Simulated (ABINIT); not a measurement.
# Effective mass calculation of CdCl2 (part 1 of 2)

CdCl2 (3 atoms in the cell), computed with Kohn-Sham DFT of a periodic cell, PBE, SG15 NC PBE v1.2, no spin polarisation (ABINIT 10.8.3).

The structure derives from an entry of the Crystallography Open Database.

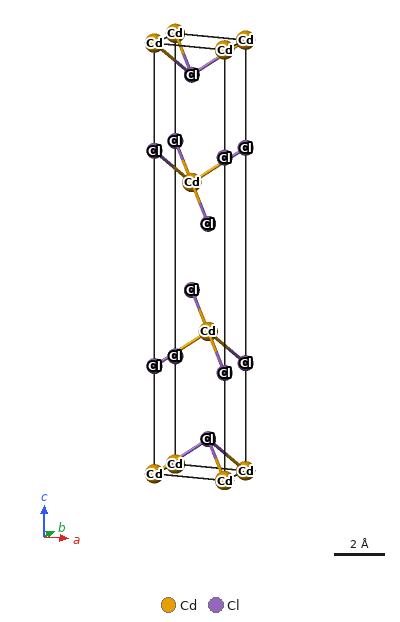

Fig. 1: The structure as given in the input (ball-and-stick view of the cell 3 times as large as that of the calculation, set on its symmetry axes, seen slightly off an axis). Near neighbours in the crystal (not all of them lie inside the picture): Cd has 6 Cl at 2.66 Å; Cl has 3 Cd at 2.66 Å.

### Summary

- outcome: converged
- space group (tolerance 0.01 Å): R-3m (166)
- electrons treated: 34
- free energy: −5054.3271 eV
- Fermi energy of the self-consistent step: 1.606 eV
- pressure: 1.82 GPa
- largest force (length of the vector): 0.072 eV/Å
- hardware: 1 thread of Arm Neoverse V1, 24 GiB of memory available, shared host
- wall time: 68 s
- peak memory: 0.33 GiB

### Notes

Settings chosen away from the usual ones: k set to [3, 3, 3] (from [6, 6, 6]). The settings depart from the standard set-up of this series, which can bear on the numbers.

### Input file
```
# Datasets
ndtset 3

# Pseudopotentials
pp_dirpath "./"
pseudos "Cd_ONCV_PBE-1.2.upf, Cl_ONCV_PBE-1.2.upf"

# Structure
acell 6.2300267522 6.2300267522 6.2300267522 Angstrom
rprim
     0.3089874372     0.1783939801     0.9341853946
    -0.3089874372     0.1783939801     0.9341853946
     0.0000000000    -0.3567879601     0.9341853946
ntypat 2
znucl 48 17
natom 3
typat 1 2 2
xred
            0.0            0.0            0.0
            3/4            3/4            3/4
            1/4            1/4            1/4

# Plane-wave basis
ecut 26.0

# Exchange and correlation
ixc 11

# Bands and occupations
occopt 1

# SCF cycle
nstep 80
diemac 6.0

# Output
iomode 3
prteig 0
prtebands 0

# Dataset 1: ground state
kptopt1 1
ngkpt1 3 3 3
nshiftk1 1
shiftk1 0.0 0.0 0.0
nband1 17
tolvrs1 1.0e-14
prtden1 1
prtwf1 0

# Datasets 2 and 3: the band edges
kptopt2 0
nkpt2 2
kpt2
  1/2 1/2 0.0
  0.0 0.0 0.0
istwfk2 2*1
nband2 22
getden2 1
kptopt3 0
nkpt3 2
kpt3
  1/2 1/2 0.0
  0.0 0.0 0.0
istwfk3 2*1
nband3 22
getden3 1

# Dataset 2: bands at fixed density
iscf2 -2
nbdbuf2 2
tolwfr2 1.0e-20
nstep2 200

# Dataset 3: effective masses
iscf3 -3
getwfk3 2
rfelfd3 2
rfdir3 1 1 1
nqpt3 1
qpt3 0.0 0.0 0.0
tolwfr3 1.0e-20
nbdbuf3 2
nstep3 200
efmas3 1
efmas_bands3 17 17 18 18
efmas_calc_dirs3 1
efmas_n_dirs3 5
efmas_dirs3
  1 0 0
  0 1 0
  0 0 1
  1 1 0
  1 1 1
efmas_ntheta3 100
prtwf3 0
prtden3 0
prtpot3 0
```

Launch command:
```bash
abinit run.abi > log 2>&1
```

### Log
```
.Version 10.8.3 of ABINIT
 DATASET    1 : space group R-3 m (#166); Bravais hR (rhombohedral)
================================================================================
 Values of the parameters that define the memory need for DATASET  1.
     intxc =       0    ionmov =       0      iscf =       7    lmnmax =       6
     lnmax =       6     mgfft =      60  mpssoang =       3    mqgrid =    3001
     natom =       3  nloc_mem =       1    nspden =       1   nspinor =       1
    nsppol =       1      nsym =      12    n1xccc =       0    ntypat =       2
    occopt =       1   xclevel =       2
       mpw =        3214          nfft =      216000          nkpt =           6
================================================================================
================================================================================

 DATASET    2 : space group R-3 m (#166); Bravais hR (rhombohedral)
================================================================================
 Values of the parameters that define the memory need for DATASET  2.
     intxc =       0    ionmov =       0      iscf =      -2    lmnmax =       6
     lnmax =       6     mgfft =      60  mpssoang =       3    mqgrid =    3001
     natom =       3  nloc_mem =       1    nspden =       1   nspinor =       1
    nsppol =       1      nsym =      12    n1xccc =       0    ntypat =       2
    occopt =       1   xclevel =       2
       mpw =        3205          nfft =      216000          nkpt =           2
================================================================================
================================================================================

 DATASET    3 : space group R-3 m (#166); Bravais hR (rhombohedral)
================================================================================
 Values of the parameters that define the memory need for DATASET  3 (RF).
     intxc =       0      iscf =      -3    lmnmax =      18     lnmax =       6
     mgfft =      60  mpssoang =       3    mqgrid =    3001     natom =       3
  nloc_mem =       1    nspden =       1   nspinor =       1    nsppol =       1
      nsym =      12    n1xccc =       0    ntypat =       2    occopt =       1
   xclevel =       2
      nfft =      216000          nkpt =           2
================================================================================
================================================================================

--------------------------------------------------------------------------------
------------- Echo of variables that govern the present computation ------------
--------------------------------------------------------------------------------
 -outvars: echo values of preprocessed input variables --------
            acell      1.1773044319E+01  1.1773044319E+01  1.1773044319E+01 Bohr
              amu      1.12411000E+02  3.54527000E+01
           diemac      6.00000000E+00
             ecut      2.60000000E+01 Hartree
           getden1          0
           getden2          1
           getden3          1
           getwfk1          0
           getwfk2          0
           getwfk3          2
             iscf1          7
             iscf2         -2
             iscf3         -3
              ixc          11
           jdtset        1    2    3
           kptopt1          1
           kptopt2          0
           kptopt3          0
         kptrlatt        3    0    0      0    3    0      0    0    3
          kptrlen1     2.18263368E+01
          kptrlen2     3.00000000E+01
          kptrlen3     3.00000000E+01
            natom           3
            nband1         17
            nband2         22
            nband3         22
           nbdbuf1          0
           nbdbuf2          2
           nbdbuf3          2
           ndtset           3
            ngfft          60      60      60
             nkpt1          6
             nkpt2          2
             nkpt3          2
             nqpt1          0
             nqpt2          0
             nqpt3          1
            nstep1         80
            nstep2        200
            nstep3        200
             nsym          12
           ntypat           2
        optdriver1          0
        optdriver2          0
        optdriver3          1
           prtden1          1
           prtden2          1
           prtden3          0
        prtebands           0
           prteig           0
            prtwf1          0
            prtwf2          1
            prtwf3          0
           rfelfd1          0
           rfelfd2          0
           rfelfd3          2
            rprim      3.0898743720E-01  1.7839398010E-01  9.3418539460E-01
                      -3.0898743720E-01  1.7839398010E-01  9.3418539460E-01
                       0.0000000000E+00 -3.5678796010E-01  9.3418539460E-01
           shiftk1     0.00000000E+00  0.00000000E+00  0.00000000E+00
           shiftk2     5.00000000E-01  5.00000000E-01  5.00000000E-01
           shiftk3     5.00000000E-01  5.00000000E-01  5.00000000E-01
          spgroup         166
           tolvrs1     1.00000000E-14
           tolvrs2     0.00000000E+00
           tolvrs3     0.00000000E+00
           tolwfr1     0.00000000E+00
           tolwfr2     1.00000000E-20
           tolwfr3     1.00000000E-20
            typat      1  2  2
           useylm1          0
           useylm2          0
           useylm3          1
           xangst      0.0000000000E+00  0.0000000000E+00  0.0000000000E+00
                      -2.1283957077E-17  4.6725202398E-10  1.3095000000E+01
                       0.0000000000E+00  1.5575055716E-10  4.3649999999E+00
            xcart      0.0000000000E+00  0.0000000000E+00  0.0000000000E+00
                      -4.0220849752E-17  8.8297835710E-10  2.4745963618E+01
                       0.0000000000E+00  2.9432589699E-10  8.2486545394E+00
             xred      0.0000000000E+00  0.0000000000E+00  0.0000000000E+00
                       7.5000000000E-01  7.5000000000E-01  7.5000000000E-01
                       2.5000000000E-01  2.5000000000E-01  2.5000000000E-01
            znucl       48.00000   17.00000

================================================================================

 chkinp: Checking input parameters for consistency, jdtset=   1.

 chkinp: Checking input parameters for consistency, jdtset=   2.

 chkinp: Checking input parameters for consistency, jdtset=   3.

================================================================================
== DATASET  1 ==================================================================

--- !DatasetInfo
iteration_state: {dtset: 1, }
dimensions: {natom: 3, nkpt: 6, mband: 17, nsppol: 1, nspinor: 1, nspden: 1, mpw: 3214, }
cutoff_energies: {ecut:  26.0, pawecutdg:  -1.0, }
electrons: {nelect:   3.40000000E+01, charge:   0.00000000E+00, occopt:   1.00000000E+00, tsmear:   1.00000000E-02, }
meta: {optdriver: 0, ionmov: 0, optcell: 0, iscf: 7, paral_kgb: 0, }
...

 Exchange-correlation functional for the present dataset will be:
  GGA: Perdew-Burke-Ernzerhof functional - ixc=11
  J.P.Perdew, K.Burke, M.Ernzerhof, PRL 77, 3865 (1996)

 Real(R)+Recip(G) space primitive vectors, cartesian coordinates (Bohr,Bohr^-1):
 R(1)=  3.6377228  2.1002402 10.9982061  G(1)=  0.1374486  0.0793560  0.0303080
 R(2)= -3.6377228  2.1002402 10.9982061  G(2)= -0.1374486  0.0793560  0.0303080
 R(3)=  0.0000000 -4.2004805 10.9982061  G(3)=  0.0000000 -0.1587120  0.0303080
 Unit cell volume ucvol=  5.0416382E+02 bohr^3
 Angles (23,13,12)=  3.59964387E+01  3.59964387E+01  3.59964387E+01 degrees

 getcut: wavevector=  0.0000  0.0000  0.0000  ngfft=  60  60  60
         ecut(hartree)=     26.000   => boxcut(ratio)=   2.22066

 getcut : COMMENT -
  Note that boxcut > 2.2 ; recall that boxcut=Gcut(box)/Gcut(sphere) = 2
  is sufficient for exact treatment of convolution.
  Such a large boxcut is a waste : you could raise ecut
  e.g. ecut=   32.053621 Hartrees makes boxcut=2

--- Pseudopotential description ------------------------------------------------
- pspini: atom type   1  psp file is ./Cd_ONCV_PBE-1.2.upf
  48.00000  20.00000  150105                  znucl, zion, pspdat
12 -101130 2 -1 602                           pspcod,pspxc,lmax,lloc,mmax
     nproj     2     2     2

- pspini: atom type   2  psp file is ./Cl_ONCV_PBE-1.2.upf
  17.00000   7.00000  150415                  znucl, zion, pspdat
12 -101130 1 -1 602                           pspcod,pspxc,lmax,lloc,mmax
     nproj     2     2     0

   1.75028452E+03                                ecore*ucvol(ha*bohr**3)
--------------------------------------------------------------------------------

================================================================================

--- !BeginCycle
iteration_state: {dtset: 1, }
solver: {iscf: 7, nstep: 80, nline: 4, wfoptalg: 0, }
tolerances: {tolvrs: 1.00E-14, }
...

     iter   Etot(hartree)      deltaE(h)  residm     vres2
 ETOT  1  -184.97763695481    -1.850E+02 1.080E-01 2.904E+03
 ETOT  2  -185.63893612451    -6.613E-01 2.130E-03 2.123E+03
 ETOT  3  -185.73929529518    -1.004E-01 1.973E-03 9.281E+01
 ETOT  4  -185.74174002679    -2.445E-03 1.557E-05 3.450E+01
 ETOT  5  -185.74303418576    -1.294E-03 1.787E-05 1.230E+00
 ETOT  6  -185.74309357400    -5.939E-05 2.030E-06 4.635E-02
 ETOT  7  -185.74309609139    -2.517E-06 4.574E-08 1.188E-03
 ETOT  8  -185.74309609692    -5.530E-09 2.889E-10 4.444E-04
 ETOT  9  -185.74309611516    -1.824E-08 2.824E-10 3.159E-05
 ETOT 10  -185.74309611633    -1.171E-09 2.707E-11 2.279E-08
 ETOT 11  -185.74309611634    -5.031E-12 2.193E-14 6.287E-10
 ETOT 12  -185.74309611634    -1.990E-12 7.115E-16 1.774E-11
 ETOT 13  -185.74309611633     4.519E-12 2.044E-17 7.777E-13
 ETOT 14  -185.74309611635    -1.495E-11 6.177E-19 2.669E-14
 ETOT 15  -185.74309611634     6.793E-12 4.903E-20 1.117E-14
 ETOT 16  -185.74309611633     5.997E-12 4.317E-21 1.066E-16

 At SCF step   16       vres2   =  1.07E-16 < tolvrs=  1.00E-14 =>converged.

 Cartesian components of stress tensor (hartree/bohr^3)
  sigma(1 1)= -6.84842186E-05  sigma(3 2)= -2.43258337E-13
  sigma(2 2)= -6.84842203E-05  sigma(3 1)=  0.00000000E+00
  sigma(3 3)= -4.87920529E-05  sigma(2 1)=  0.00000000E+00

--- !ResultsGS
iteration_state: {dtset: 1, }
comment   : Summary of ground state results
lattice_vectors:
- [  3.6377228,   2.1002402,  10.9982061, ]
- [ -3.6377228,   2.1002402,  10.9982061, ]
- [  0.0000000,  -4.2004805,  10.9982061, ]
lattice_lengths: [  11.77304,   11.77304,   11.77304, ]
lattice_angles: [ 35.996,  35.996,  35.996, ] # degrees, (23, 13, 12)
lattice_volume:   5.0416382E+02
convergence: {deltae:  5.997E-12, res2:  1.066E-16, residm:  4.317E-21, diffor: null, }
etotal    :  -1.85743096E+02
entropy   :   0.00000000E+00
fermie    :   5.90087622E-02
cartesian_stress_tensor: # hartree/bohr^3
- [ -6.84842186E-05,   0.00000000E+00,   0.00000000E+00, ]
- [  0.00000000E+00,  -6.84842203E-05,  -2.43258337E-13, ]
- [  0.00000000E+00,  -2.43258337E-13,  -4.87920529E-05, ]
pressure_GPa:   1.8218E+00
xred      :
- [  0.0000E+00,   0.0000E+00,   0.0000E+00, Cd]
- [  7.5000E-01,   7.5000E-01,   7.5000E-01, Cl]
- [  2.5000E-01,   2.5000E-01,   2.5000E-01, Cl]
cartesian_forces: # hartree/bohr
- [ -0.00000000E+00,  -0.00000000E+00,  -0.00000000E+00, ]
- [  4.40929410E-19,  -2.52770144E-19,  -1.39864059E-03, ]
- [ -4.40929410E-19,   2.52770144E-19,   1.39864059E-03, ]
force_length_stats: {min:   0.00000000E+00, max:   1.39864059E-03, mean:   9.32427058E-04, }
...

 Integrated electronic density in atomic spheres:
 ------------------------------------------------
 Atom  Sphere_radius  Integrated_density
    1        2.00000         17.02674712
    2        2.00000          5.05664200
    3        2.00000          5.05664200
================================================================================

 ----iterations are completed or convergence reached----

 Mean square residual over all n,k,spin=   13.008E-22; max=  43.166E-22
 reduced coordinates (array xred) for    3 atoms
       0.000000000000      0.000000000000      0.000000000000
       0.750000000000      0.750000000000      0.750000000000
       0.250000000000      0.250000000000      0.250000000000
 rms dE/dt=  1.2560E-02; max dE/dt=  1.5383E-02; dE/dt below (all hartree)
    1       0.000000000000      0.000000000000      0.000000000000
    2       0.015382537369      0.015382537369      0.015382537369
    3      -0.015382537369     -0.015382537369     -0.015382537369

 cartesian coordinates (angstrom) at end:
    1      0.00000000000000     0.00000000000000     0.00000000000000
    2     -0.00000000000000     0.00000000046725    13.09499999971315
    3      0.00000000000000     0.00000000015575     4.36499999990438

 cartesian forces (hartree/bohr) at end:
    1     -0.00000000000000    -0.00000000000000    -0.00000000000000
    2      0.00000000000000    -0.00000000000000    -0.00139864058695
    3     -0.00000000000000     0.00000000000000     0.00139864058695
 frms,max,avg= 6.5932550E-04 1.3986406E-03   0.000E+00  0.000E+00  0.000E+00 h/b

 cartesian forces (eV/Angstrom) at end:
    1     -0.00000000000000    -0.00000000000000    -0.00000000000000
    2      0.00000000000000    -0.00000000000000    -0.07192099068626
    3     -0.00000000000000     0.00000000000000     0.07192099068626
 frms,max,avg= 3.3903880E-02 7.1920991E-02   0.000E+00  0.000E+00  0.000E+00 e/A
 length scales= 11.773044318737 11.773044318737 11.773044318737 bohr
              =  6.230026752200  6.230026752200  6.230026752200 angstroms
 Fermi (or HOMO) energy (hartree) =   0.05901   Average Vxc (hartree)=  -0.33012
 Eigenvalues (hartree) for nkpt=   6  k points:
 kpt#   1, nband= 17, wtk=  0.03704, kpt=  0.0000  0.0000  0.0000 (reduced coord)
  -3.62837   -2.19652   -2.19652   -2.19634   -0.44392   -0.41730   -0.18230   -0.18230
  -0.17673   -0.16791   -0.16791   -0.05205    0.03740    0.03740    0.05168    0.05168
   0.05279
 prteigrs : prtvol=0 or 1, do not print more k-points.

--- !EnergyTerms
iteration_state     : {dtset: 1, }
comment             : Components of total free energy in Hartree
kinetic             :  5.82800052517964E+01
hartree             :  6.81691750348295E+01
xc                  : -1.97115867595531E+01
Ewald energy        : -1.03264485823341E+02
psp_core            :  3.47165832202676E+00
local_psp           : -1.83707568734110E+02
non_local_psp       : -8.98029340798271E+00
total_energy        : -1.85743096116335E+02
total_energy_eV     : -5.05432713094596E+03
band_energy         : -2.37550088871473E+01
...

 Cartesian components of stress tensor (hartree/bohr^3)
  sigma(1 1)= -6.84842186E-05  sigma(3 2)= -2.43258337E-13
  sigma(2 2)= -6.84842203E-05  sigma(3 1)=  0.00000000E+00
  sigma(3 3)= -4.87920529E-05  sigma(2 1)=  0.00000000E+00

-Cartesian components of stress tensor (GPa)         [Pressure=  1.8218E+00 GPa]
- sigma(1 1)= -2.01487527E+00  sigma(3 2)= -7.15690736E-09
- sigma(2 2)= -2.01487533E+00  sigma(3 1)=  0.00000000E+00
- sigma(3 3)= -1.43551176E+00  sigma(2 1)=  0.00000000E+00
```
